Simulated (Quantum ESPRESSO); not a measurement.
# Projected density-of-states run, with input and output: TaN (part 1 of 2)

TaN (2 atoms in the cell), computed with Kohn-Sham DFT of a periodic cell, PBEsol, DFT+U, GBRV 1.5 PBEsol, no spin polarisation (Quantum ESPRESSO 7.5).

The structure derives from a Materials Project entry.

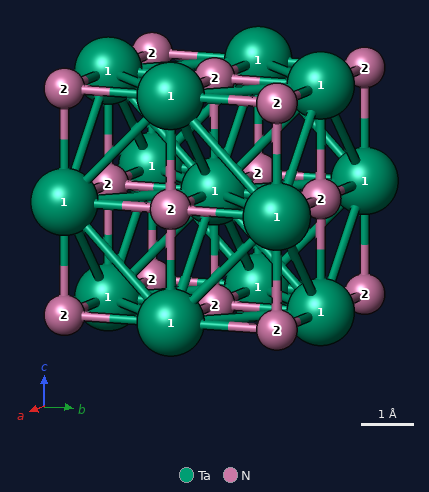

The structure as given in the input (ball-and-stick view of the cell 4 times as large as that of the calculation, set on its symmetry axes, seen slightly off an axis; atoms are numbered from 1 in the order of the input). An atom can appear more than once, as a periodic image.

**Results in brief**

```tsv
quantity	value
outcome	converged
space group (tolerance 0.01 Å)	Fm-3m (225)
electrons treated	18
free energy	−2197.2874 eV
Fermi energy	21.534 eV
gap on the k-point mesh	none (metallic)
pressure	−4.92 GPa
largest force (length of the vector)	under 0.001 eV/Å
hardware	2 threads of Arm Neoverse V2, 24 GiB of memory available, shared host
wall time	25 s (CPU time 48 s)
peak memory	0.28 GiB
```

**Remarks**

Notes on the run: negative rho. Spin–orbit coupling is left out, which matters for Ta.

**Input file**
```
&CONTROL
  calculation = 'scf'
  prefix = 'pwscf'
  outdir = './tmp'
  pseudo_dir = './pseudo'
  tprnfor = .true.
  tstress = .true.
  disk_io = 'low'
/
&SYSTEM
  ibrav = 0
  nat = 2
  ntyp = 2
  ecutwfc = 56
  ecutrho = 448
  nbnd = 18
  occupations = 'smearing'
  smearing = 'fd'
  degauss = 0.00367493
/
&ELECTRONS
  conv_thr = 4d-10
  electron_maxstep = 120
  mixing_beta = 0.3
/
ATOMIC_SPECIES
Ta   180.9479 ta_pbesol_v1.uspp.F.UPF
N     14.0070 n_pbesol_v1.2.uspp.F.UPF
CELL_PARAMETERS bohr
   0.0000000000    4.1787948431    4.1787948431
   4.1787948431    0.0000000000    4.1787948431
   4.1787948431    4.1787948431    0.0000000000
ATOMIC_POSITIONS bohr
Ta     4.1787948431    4.1787948431    4.1787948431
N      0.0000000000    0.0000000000    0.0000000000
K_POINTS automatic
10 10 10 0 0 0
HUBBARD {ortho-atomic}
U Ta-5d 6.0
```

**File nscf.in**
```
&CONTROL
  calculation = 'nscf'
  prefix = 'pwscf'
  outdir = './tmp'
  pseudo_dir = './pseudo'
  disk_io = 'low'
/
&SYSTEM
  ibrav = 0
  nat = 2
  ntyp = 2
  ecutwfc = 56
  ecutrho = 448
  nbnd = 18
  occupations = 'tetrahedra_opt'
/
&ELECTRONS
  conv_thr = 1d-08
  electron_maxstep = 120
  mixing_beta = 0.3
  startingwfc = 'random'
/
ATOMIC_SPECIES
Ta   180.9479 ta_pbesol_v1.uspp.F.UPF
N     14.0070 n_pbesol_v1.2.uspp.F.UPF
CELL_PARAMETERS bohr
   0.0000000000    4.1787948431    4.1787948431
   4.1787948431    0.0000000000    4.1787948431
   4.1787948431    4.1787948431    0.0000000000
ATOMIC_POSITIONS bohr
Ta     4.1787948431    4.1787948431    4.1787948431
N      0.0000000000    0.0000000000    0.0000000000
K_POINTS automatic
15 15 15 0 0 0
HUBBARD {ortho-atomic}
U Ta-5d 6.0
```

**File projwfc.in**
```
&PROJWFC
  prefix = 'pwscf'
  outdir = './tmp'
  filpdos = 'p'
  Emin = 7
  Emax = 32
  DeltaE = 0.05
/
```

Launched with:
```bash
OMP_NUM_THREADS=1 mpirun -n 2 pw.x -nk 2 -in pw.in > pw.out
OMP_NUM_THREADS=1 mpirun -n 2 pw.x -nk 2 -in nscf.in > nscf.out
OMP_NUM_THREADS=1 mpirun -n 1 projwfc.x -in projwfc.in > projwfc.out
```

**Log**
```
This program is part of the open-source Quantum ESPRESSO suite
     for quantum simulation of materials; please cite
         "P. Giannozzi et al., J. Phys.:Condens. Matter 21 395502 (2009);
         "P. Giannozzi et al., J. Phys.:Condens. Matter 29 465901 (2017);
         "P. Giannozzi et al., J. Chem. Phys. 152 154105 (2020);
          URL
     in publications or presentations arising from this work. More details at

     Message from routine setup:
     using ibrav=0 with symmetry is DISCOURAGED, use correct ibrav instead

     K-points division:     npool     =       2
     Subspace diagonalization in iterative solution of the eigenvalue problem:
     a serial algorithm will be used

     G-vector sticks info
     --------------------
     sticks:   dense  smooth     PW     G-vecs:    dense   smooth      PW
     Sum        1069     547    163                23409     8363    1459

     Using Slab Decomposition

     bravais-lattice index     =            0
     lattice parameter (alat)  =       5.9097  a.u.
     unit-cell volume          =     145.9430 (a.u.)^3
     number of atoms/cell      =            2
     number of atomic types    =            2
     number of electrons       =        18.00
     number of Kohn-Sham states=           18
     kinetic-energy cutoff     =      56.0000  Ry
     charge density cutoff     =     448.0000  Ry
     scf convergence threshold =      4.0E-10
     mixing beta               =       0.3000
     number of iterations used =            8  plain     mixing
     Exchange-correlation= SLA  PW   PSX  PSC
                           (   1   4  10   8   0   0   0)
     Hubbard projectors: ortho-atomic
     Hubbard parameters of DFT+U (Dudarev formulation) in eV:
     U(Ta-5d) =  6.0000

     Internal variables: lda_plus_u =T, lda_plus_u_kind = 0

     Internal variables: orbital_resolved =F, hub_pot_fix =F, apply_U = F

     celldm(1)=   5.909708  celldm(2)=   0.000000  celldm(3)=   0.000000
     celldm(4)=   0.000000  celldm(5)=   0.000000  celldm(6)=   0.000000

     crystal axes: (cart. coord. in units of alat)
               a(1) = (   0.000000   0.707107   0.707107 )
               a(2) = (   0.707107   0.000000   0.707107 )
               a(3) = (   0.707107   0.707107   0.000000 )

     reciprocal axes: (cart. coord. in units 2 pi/alat)
               b(1) = ( -0.707107  0.707107  0.707107 )
               b(2) = (  0.707107 -0.707107  0.707107 )
               b(3) = (  0.707107  0.707107 -0.707107 )

     PseudoPot. # 1 for Ta read from file:
     ta_pbesol_v1.uspp.F.UPF
     Pseudo is Ultrasoft + core correction, Zval = 13.0
     Generated by new atomic code, or converted to UPF format
     Using radial grid of  921 points,  7 beta functions with:
                l(1) =   0
                l(2) =   0
                l(3) =   1
                l(4) =   1
                l(5) =   2
                l(6) =   2
                l(7) =   3
     Q(r) pseudized with  6 coefficients,  rinner =    1.300   1.300   1.300
                                                       1.300   1.300   1.300
                                                       1.300

     PseudoPot. # 2 for N  read from file:
     n_pbesol_v1.2.uspp.F.UPF
     Pseudo is Ultrasoft + core correction, Zval =  5.0
     Generated by new atomic code, or converted to UPF format
     Using radial grid of  729 points,  4 beta functions with:
                l(1) =   0
                l(2) =   0
                l(3) =   1
                l(4) =   1
     Q(r) pseudized with  8 coefficients,  rinner =    0.900   0.900   0.900

     atomic species   valence    mass     pseudopotential
     Ta               13.00   180.94790     Ta( 1.00)
     N                 5.00    14.00700     N ( 1.00)

     48 Sym. Ops., with inversion, found

   Cartesian axes

     site n.     atom                  positions (alat units)
         1        Ta     tau(   1) = (   0.7071068   0.7071068   0.7071068  )
         2        N      tau(   2) = (   0.0000000   0.0000000   0.0000000  )

     number of k points=    47  Fermi-Dirac smearing, width (Ry)=  0.0037
                       cart. coord. in units 2pi/alat
        k(    1) = (   0.0000000   0.0000000   0.0000000), wk =   0.0020000
        k(    2) = (   0.0707107   0.0707107  -0.0707107), wk =   0.0160000
        k(    3) = (   0.1414214   0.1414214  -0.1414214), wk =   0.0160000
        k(    4) = (   0.2121320   0.2121320  -0.2121320), wk =   0.0160000
        k(    5) = (   0.2828427   0.2828427  -0.2828427), wk =   0.0160000
        k(    6) = (  -0.3535534  -0.3535534   0.3535534), wk =   0.0080000
        k(    7) = (   0.1414214  -0.0000000   0.0000000), wk =   0.0120000
        k(    8) = (   0.2121320   0.0707107  -0.0707107), wk =   0.0480000
        k(    9) = (   0.2828427   0.1414214  -0.1414214), wk =   0.0480000
        k(   10) = (   0.3535534   0.2121320  -0.2121320), wk =   0.0480000
        k(   11) = (  -0.2828427  -0.4242641   0.4242641), wk =   0.0480000
        k(   12) = (  -0.2121320  -0.3535534   0.3535534), wk =   0.0480000
        k(   13) = (  -0.1414214  -0.2828427   0.2828427), wk =   0.0480000
        k(   14) = (  -0.0707107  -0.2121320   0.2121320), wk =   0.0480000
        k(   15) = (   0.0000000  -0.1414214   0.1414214), wk =   0.0240000
        k(   16) = (   0.2828427  -0.0000000   0.0000000), wk =   0.0120000
        k(   17) = (   0.3535534   0.0707107  -0.0707107), wk =   0.0480000
        k(   18) = (   0.4242641   0.1414214  -0.1414214), wk =   0.0480000
        k(   19) = (  -0.2121320  -0.4949747   0.4949747), wk =   0.0480000
        k(   20) = (  -0.1414214  -0.4242641   0.4242641), wk =   0.0480000
        k(   21) = (  -0.0707107  -0.3535534   0.3535534), wk =   0.0480000
        k(   22) = (   0.0000000  -0.2828427   0.2828427), wk =   0.0240000
        k(   23) = (   0.4242641   0.0000000  -0.0000000), wk =   0.0120000
        k(   24) = (   0.4949747   0.0707107  -0.0707107), wk =   0.0480000
        k(   25) = (  -0.1414214  -0.5656854   0.5656854), wk =   0.0480000
        k(   26) = (  -0.0707107  -0.4949747   0.4949747), wk =   0.0480000
        k(   27) = (  -0.0000000  -0.4242641   0.4242641), wk =   0.0240000
        k(   28) = (   0.5656854  -0.0000000   0.0000000), wk =   0.0120000
        k(   29) = (  -0.0707107  -0.6363961   0.6363961), wk =   0.0480000
        k(   30) = (   0.0000000  -0.5656854   0.5656854), wk =   0.0240000
        k(   31) = (  -0.7071068   0.0000000   0.0000000), wk =   0.0060000
        k(   32) = (   0.2828427   0.1414214   0.0000000), wk =   0.0480000
        k(   33) = (   0.3535534   0.2121320  -0.0707107), wk =   0.0960000
        k(   34) = (  -0.2828427  -0.4242641   0.5656854), wk =   0.0960000
        k(   35) = (  -0.2121320  -0.3535534   0.4949747), wk =   0.0480000
        k(   36) = (   0.4242641   0.1414214  -0.0000000), wk =   0.0480000
        k(   37) = (  -0.2121320  -0.4949747   0.6363961), wk =   0.0960000
        k(   38) = (  -0.1414214  -0.4242641   0.5656854), wk =   0.0960000
        k(   39) = (  -0.0707107  -0.3535534   0.4949747), wk =   0.0960000
        k(   40) = (   0.0000000  -0.2828427   0.4242641), wk =   0.0480000
        k(   41) = (  -0.1414214  -0.5656854   0.7071068), wk =   0.0480000
        k(   42) = (  -0.0707107  -0.4949747   0.6363961), wk =   0.0960000
        k(   43) = (   0.0000000  -0.4242641   0.5656854), wk =   0.0480000
        k(   44) = (  -0.7071068   0.1414214   0.0000000), wk =   0.0240000
        k(   45) = (  -0.1414214  -0.4242641   0.7071068), wk =   0.0480000
        k(   46) = (  -0.0707107  -0.3535534   0.6363961), wk =   0.0480000
        k(   47) = (  -0.7071068   0.2828427   0.0000000), wk =   0.0240000

     Dense  grid:    23409 G-vectors     FFT dimensions: (  40,  40,  40)

     Smooth grid:     8363 G-vectors     FFT dimensions: (  30,  30,  30)

     Initial potential from superposition of free atoms

     starting charge      17.9990, renormalised to      18.0000

     negative rho (up, down):  9.388E-02 0.000E+00

     STARTING HUBBARD OCCUPATIONS:

     =================== HUBBARD OCCUPATIONS ===================
     ------------------------ ATOM    1 ------------------------
     Tr[ns(  1)] =   3.00000
     eigenvalues:
       0.300  0.300  0.300  0.300  0.300
     eigenvectors (columns):
       1.000  0.000  0.000  0.000  0.000
       0.000  1.000  0.000  0.000  0.000
       0.000  0.000  1.000  0.000  0.000
       0.000  0.000  0.000  1.000  0.000
       0.000  0.000  0.000  0.000  1.000
     occupation matrix ns (before diag.):
       0.300  0.000  0.000  0.000  0.000
       0.000  0.300  0.000  0.000  0.000
       0.000  0.000  0.300  0.000  0.000
       0.000  0.000  0.000  0.300  0.000
       0.000  0.000  0.000  0.000  0.300

     Number of occupied Hubbard levels =    3.0000

     Atomic wfc used for Hubbard projectors are orthogonalized

     Starting wfcs are   17 randomized atomic wfcs +    1 random wfcs

     Self-consistent Calculation

     iteration #  1     ecut=    56.00 Ry     beta= 0.30
     Davidson diagonalization with overlap
     ethr =  1.00E-02,  avg # of iterations =  4.2

     =================== HUBBARD OCCUPATIONS ===================
     ------------------------ ATOM    1 ------------------------
     Tr[ns(  1)] =   3.01289
     eigenvalues:
       0.209  0.209  0.363  0.363  0.363
     eigenvectors (columns):
      -0.631  0.776 -0.000  0.000  0.000
      -0.000 -0.000  0.282  0.683 -0.673
      -0.000 -0.000  0.558  0.454  0.695
       0.776  0.631  0.000  0.000 -0.000
       0.000  0.000 -0.780  0.572  0.253
     occupation matrix ns (before diag.):
       0.209 -0.000 -0.000  0.000  0.000
      -0.000  0.363 -0.000  0.000  0.000
      -0.000 -0.000  0.363  0.000  0.000
       0.000  0.000  0.000  0.209 -0.000
       0.000  0.000  0.000 -0.000  0.363

     Number of occupied Hubbard levels =    3.0129

     negative rho (up, down):  9.527E-02 0.000E+00

     total energy              =    -161.39647069 Ry
     estimated scf accuracy    <       0.59455635 Ry

     iteration #  2     ecut=    56.00 Ry     beta= 0.30
     Davidson diagonalization with overlap
     ethr =  3.30E-03,  avg # of iterations =  1.2

     negative rho (up, down):  9.660E-02 0.000E+00

     total energy              =    -161.49383989 Ry
     estimated scf accuracy    <       0.01613213 Ry

     iteration #  3     ecut=    56.00 Ry     beta= 0.30
     Davidson diagonalization with overlap
     ethr =  8.96E-05,  avg # of iterations =  1.8

     negative rho (up, down):  9.903E-02 0.000E+00

     total energy              =    -161.49701842 Ry
     estimated scf accuracy    <       0.00718687 Ry

     iteration #  4     ecut=    56.00 Ry     beta= 0.30
     Davidson diagonalization with overlap
     ethr =  3.99E-05,  avg # of iterations =  1.3

     negative rho (up, down):  9.962E-02 0.000E+00

     total energy              =    -161.49762290 Ry
     estimated scf accuracy    <       0.00030458 Ry

     iteration #  5     ecut=    56.00 Ry     beta= 0.30
     Davidson diagonalization with overlap
     ethr =  1.69E-06,  avg # of iterations =  1.9

     negative rho (up, down):  9.962E-02 0.000E+00

     total energy              =    -161.49763507 Ry
     estimated scf accuracy    <       0.00005870 Ry

     iteration #  6     ecut=    56.00 Ry     beta= 0.30
     Davidson diagonalization with overlap
     ethr =  3.26E-07,  avg # of iterations =  1.8

     negative rho (up, down):  9.959E-02 0.000E+00

     total energy              =    -161.49764288 Ry
     estimated scf accuracy    <       0.00000255 Ry

     iteration #  7     ecut=    56.00 Ry     beta= 0.30
     Davidson diagonalization with overlap
     ethr =  1.42E-08,  avg # of iterations =  2.0

     negative rho (up, down):  9.958E-02 0.000E+00

     total energy              =    -161.49764339 Ry
     estimated scf accuracy    <       0.00000134 Ry

     iteration #  8     ecut=    56.00 Ry     beta= 0.30
     Davidson diagonalization with overlap
     ethr =  7.47E-09,  avg # of iterations =  1.1

     negative rho (up, down):  9.957E-02 0.000E+00

     total energy              =    -161.49764352 Ry
     estimated scf accuracy    <       0.00000002 Ry

     iteration #  9     ecut=    56.00 Ry     beta= 0.30
     Davidson diagonalization with overlap
     ethr =  9.45E-11,  avg # of iterations =  2.0

     negative rho (up, down):  9.957E-02 0.000E+00

     total energy              =    -161.49764352 Ry
     estimated scf accuracy    <       0.00000001 Ry

     iteration # 10     ecut=    56.00 Ry     beta= 0.30
     Davidson diagonalization with overlap
     ethr =  6.18E-11,  avg # of iterations =  1.0

     negative rho (up, down):  9.957E-02 0.000E+00

     total energy              =    -161.49764353 Ry
     estimated scf accuracy    <          5.0E-10 Ry

     iteration # 11     ecut=    56.00 Ry     beta= 0.30
     Davidson diagonalization with overlap
     ethr =  2.79E-12,  avg # of iterations =  2.0

     negative rho (up, down):  9.957E-02 0.000E+00

     End of self-consistent calculation

     =================== HUBBARD OCCUPATIONS ===================
     ------------------------ ATOM    1 ------------------------
     Tr[ns(  1)] =   3.57744
     eigenvalues:
       0.274  0.274  0.413  0.413  0.413
     eigenvectors (columns):
      -0.631  0.776  0.000 -0.000 -0.000
      -0.000 -0.000 -0.276 -0.329  0.903
      -0.000 -0.000 -0.604 -0.671 -0.430
       0.776  0.631 -0.000  0.000  0.000
       0.000  0.000  0.747 -0.665 -0.013
     occupation matrix ns (before diag.):
       0.274 -0.000 -0.000  0.000  0.000
      -0.000  0.413 -0.000  0.000  0.000
      -0.000 -0.000  0.413  0.000  0.000
       0.000  0.000  0.000  0.274 -0.000
       0.000  0.000  0.000 -0.000  0.413

     Number of occupied Hubbard levels =    3.5774

          k = 0.0000 0.0000 0.0000 (  1037 PWs)   bands (ev):

   -48.6700 -14.8630 -14.8630 -14.8630   2.7021  17.6748  17.6748  17.6748
    19.4556  19.4556  19.4556  22.3762  22.3762  22.6700  30.2375  44.8733
    44.8733  44.8733

          k = 0.0707 0.0707-0.0707 (  1007 PWs)   bands (ev):

   -48.6650 -14.9427 -14.8703 -14.8703   2.9373  16.5735  17.0650  17.0650
    19.8135  19.8135  19.8462  23.1437  23.1437  23.3990  30.9461  41.9849
    43.1972  43.1972

          k = 0.1414 0.1414-0.1414 (  1007 PWs)   bands (ev):

   -48.6511 -15.1469 -14.8897 -14.8897   3.5829  14.7476  16.0174  16.0174
    20.3374  20.6209  20.6209  24.8539  24.8539  24.8880  32.5787  38.7842
    40.0658  40.0658

          k = 0.2121 0.2121-0.2121 (  1035 PWs)   bands (ev):

   -48.6330 -15.3898 -14.9139 -14.9139   4.4714  13.0169  15.1198  15.1198
    21.1063  21.7256  21.7256  26.0676  26.8041  26.8041  33.0481  36.8184
    36.8184  38.3622

          k = 0.2828 0.2828-0.2828 (  1038 PWs)   bands (ev):

   -48.6153 -15.5794 -14.9337 -14.9337   5.3308  11.6920  14.5424  14.5424
    22.3098  22.8434  22.8434  25.8494  28.5247  28.5247  32.5261  34.1521
    34.1521  40.7239

          k =-0.3536-0.3536 0.3536 (  1056 PWs)   bands (ev):
```
